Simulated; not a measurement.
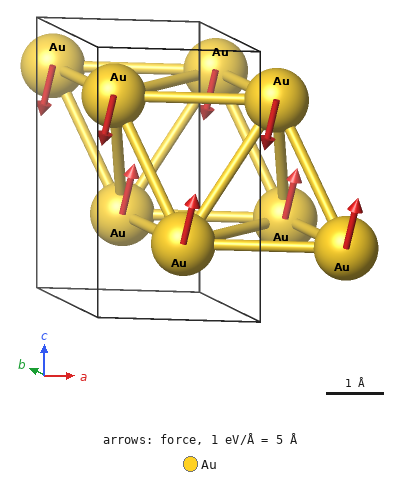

Starting geometry of a crystal of Au (set up in P-1) with the computed forces as red arrows. Style: ball-and-stick. Shown: the cell of the calculation, repeated 2 × 2 × 1 with one cell outlined, slightly off an axis.

Case: all atoms moved at random, sigma 0.05 Å for each component; relaxed back.

Method: DFT PBE, scalar-relativistic, plane waves, PAW.

The input:
```yaml
crystal:
  lattice:
    - [2.9169619182, 0.0, 0.0]
    - [-1.4584809591, 2.526163123, 0.0]
    - [0.0, 0.0, 4.8900309]
  atoms:
    - { symbol: Au, position: [0.3483848292, 0.6649178215, 0.7530004935] }
    - { symbol: Au, position: [0.6516151708, 0.3350821785, 0.2469995065] }
basis:
  ecutwfc: 420
kpoints:
  mp_grid: { grid: [12, 12, 8] }
hamiltonian:
  xc: pbe
scf:
  occupations: { method: gaussian, width: 0.15 }
output:
  forces: true
  stress: true
  eigenvalues: true
relax:
  adjacent_minimum: "off"
  f_tol: 0.01
  max_steps: 80
```

Command:
```bash
dft run input.yaml --threads 1 --pin off --max-ram 2560MiB --backend cpu --events-out ev --progress --plain --runs-dir out
```

### What follows when this structure is relaxed?

It isn't relaxed: the largest force vector, on Au atoms, is 0.19 eV/Å. The final displacements follow the starting forces only in part (cosine between the two patterns 0.54). The largest moves, 0.046 Å, are those of Au1 and Au2. Au1 goes roughly along [−3 1 −1]. The lattice vectors keep their values. Among the contacts that change: Au1–Au2 2.897 → 2.966 Å, Au1–Au2 (another image) 3.037 → 2.972 Å, Au1–Au2 (another image) 3.000 → 2.969 Å, Au1–Au2 (another image) 2.951 → 2.969 Å. The space group (tolerance 0.01 Å) goes from P-1 (No. 2) to Cmcm (No. 63). Over 2 accepted moves (3 points after the start) the energy falls by 2.4 meV per atom. The largest force component goes from 0.19 to 0.0026 eV/Å. The line search rejected the trial step at point 1 of the run, counted from 0. The run took 85 s on 1 thread of Arm Neoverse V1, with other jobs on the host, peak memory 0.61 GiB.
